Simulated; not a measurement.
System: rocksalt RbH, space group Fm-3m, 2 atoms in the primitive cell, relaxed with r2SCAN; cubic a = 6.004 Å. Starting point: HSE06, built-in PAW set, no spin polarisation, no spin-orbit coupling, 6×6×6 k mesh, 420 eV cutoff, fixed occupations. Many-body step: G0W0 with empty bands 296, screening cutoff 180 eV and frequency treatment contour deformation.

In HSE06 the smallest gap over these k points is 3.91 eV, with direct gaps of 3.91 eV at L, 4.71 eV at (0.00, 0.17, −0.50) and 9.97 eV at Γ.

Question: What does G0W0 give?

Answer: Over the k points that were corrected, the smallest gap goes from 3.91 eV in HSE06 (direct at L) to 5.72 eV in G0W0 (direct at L), a change of +1.81 eV (+46 %). Counted from the valence top, the lowest empty level moves by +1.81 eV at L, +1.82 eV at (0.00, 0.17, −0.50) and +1.72 eV at Γ; over the 10 points that were corrected the shifts run from +1.72 to +1.86 eV: a spread of 0.14 eV on a mean of 1.82 eV, so one scissor shift describes this level well. Only two empty levels a point were corrected, so a higher one could drop under them. The quasiparticle weight (renormalisation factor) lies between 0.77 and 0.86 for the top filled and first empty levels.

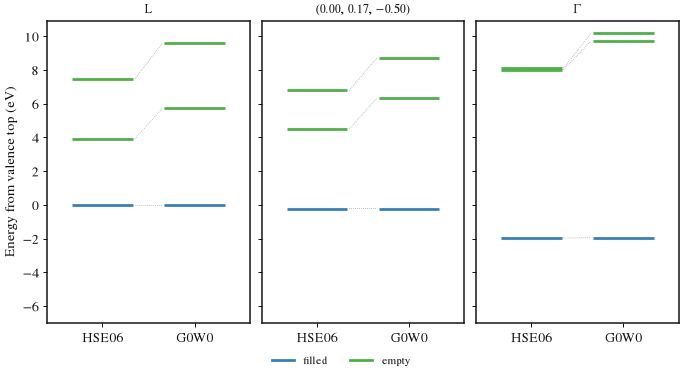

Levels at L, (0.00, 0.17, −0.50) and Γ in HSE06 and in G0W0, each set counted from its own valence top. Degenerate partners of corrected states are drawn at the same energy at named points, and can be missing at the others.

| k point | HSE06 direct gap (eV) | G0W0 direct gap (eV) |
| --- | --- | --- |
| L | 3.91 | 5.72 |
| (0.00, 0.17, −0.50) | 4.71 | 6.53 |
| Γ | 9.97 | 11.68 |

The k mesh is thin for GW. The PAW data sets were made with another functional. Bands, cutoffs and mesh are finite, so these values aren't at the basis limit.

Timing: a run of the calculation behind this (2 atoms in its input) needed 28 s of wall time on one NVIDIA H100 GPU, with 2 threads of AMD EPYC 7R13 (Zen 3). The host was shared, so the time is rough. The program was a development build.
